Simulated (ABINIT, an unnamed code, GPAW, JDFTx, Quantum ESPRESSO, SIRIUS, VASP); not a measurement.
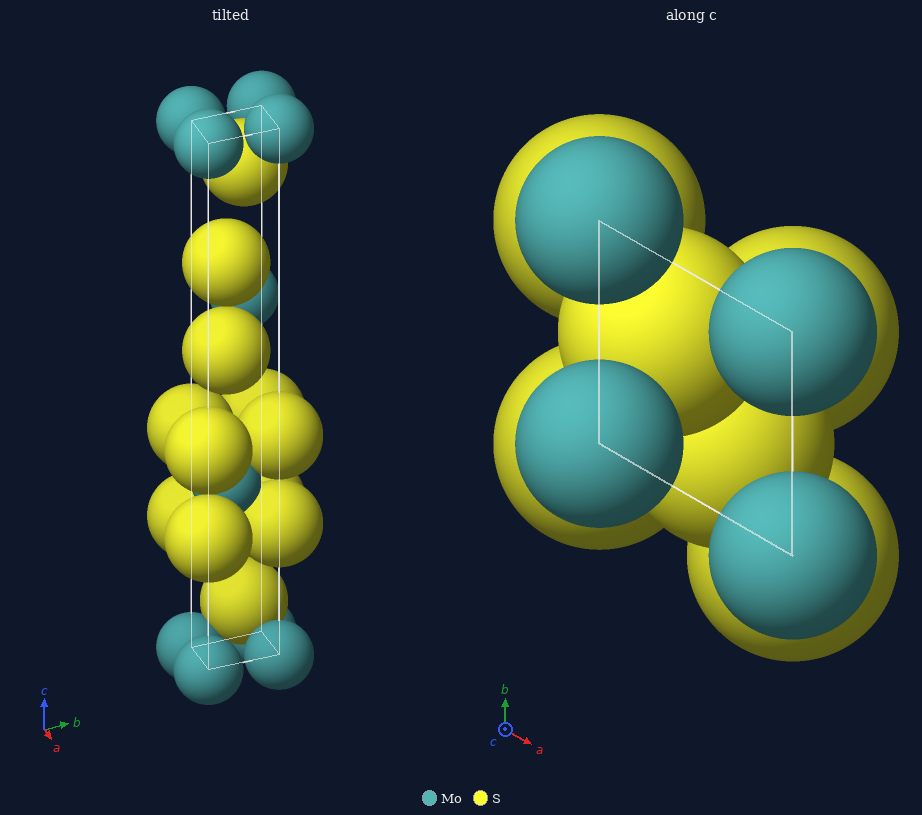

MoS₂, space group R3m (No. 160), a = 3.160 Å, b = 3.160 Å, c = 18.450 Å, α = 90.00°, β = 90.00°, γ = 120.00°. View slightly off an axis and along the c axis, drawn as a space-filling model. The conventional unit cell is outlined; an atom on or near a face, edge or corner is repeated at each equivalent position. The cell is a structure as deposited in the Crystallography Open Database. Other forms of this composition are known.

One fixed geometry in seven programs or potential sets. Alike in all runs: functional PBE; k mesh 10 × 10 × 10 on the run's cell of 3 atoms; occupations fermi-dirac, width 0.05 eV; no spin polarisation; no spin-orbit coupling.

| program | gap (eV) | pressure (GPa) |
| --- | --- | --- |
| unnamed code (unnamed-code PAW soft_1) | 0.95 | 5.4 |
| SIRIUS (PseudoDojo 0.4.1 standard) | 0.96 | 5.4 |
| VASP (PBE potentials, release 64 Mo_sv, S) | ? | ? |
| Quantum ESPRESSO (SSSP 1.3 efficiency) | 0.96 | 5.3 |
| ABINIT (JTH PAW PBE v2.0) | 0.96 | 5.4 |
| GPAW (PAW data 1.2.1) | 0.95 | 5.3 |
| JDFTx (PseudoDojo 0.5 standard) | 0.96 | 5.4 |

> Estimate the row of VASP (PBE potentials, release 64 Mo_sv, S).

A gap of 0.97 eV and a pressure of 5.2 GPa. The other rows span 0.95 to 0.96 eV and 5.3 to 5.4 GPa.

Gaps are the least found on the k-mesh, which can miss the band edges. Plane-wave pressures hold the error of each finite cutoff.

Notes on single rows: JDFTx (PseudoDojo 0.5 standard): the empty levels aren't tightly converged.

Time and hardware:

|  | unnamed code | SIRIUS | VASP | Quantum ESPRESSO | ABINIT | GPAW | JDFTx |
| --- | --- | --- | --- | --- | --- | --- | --- |
| wall time | 5.5 s | – | – | – | – | – | – |
| run on | 1 thread | 1 thread | 1 core | 2 threads | 1 thread | 1 thread | 1 thread |
| processor | Intel Xeon at 2.3 GHz | AMD EPYC 9R45 (Zen 5) | Intel Xeon Platinum 8559C (Emerald Rapids) | AMD EPYC 9R14 (Zen 4) | Arm Neoverse V1 | Intel Xeon Platinum 8375C (Ice Lake) | Arm Neoverse V2 |
| launch command | `dft run input.yaml --threads 1 --pin off --max-ram 3584MiB --backend cpu --events-out ev --progress --plain --runs-dir out` | several commands | `mpirun -np 1 vasp_std > vasp.out` | `OMP_NUM_THREADS=2 pw.x -in pw.in > pw.out` | `abinit run.abi > log 2>&1` | `OMP_NUM_THREADS=1 python run.py` | `jdftx -c 1 -i MoS2.in -o MoS2.out` |

Timed once on a shared host, so it is rough. A run may also have computed things that aren't shown. The unnamed code was a development build. Quantum ESPRESSO was version 7.5.
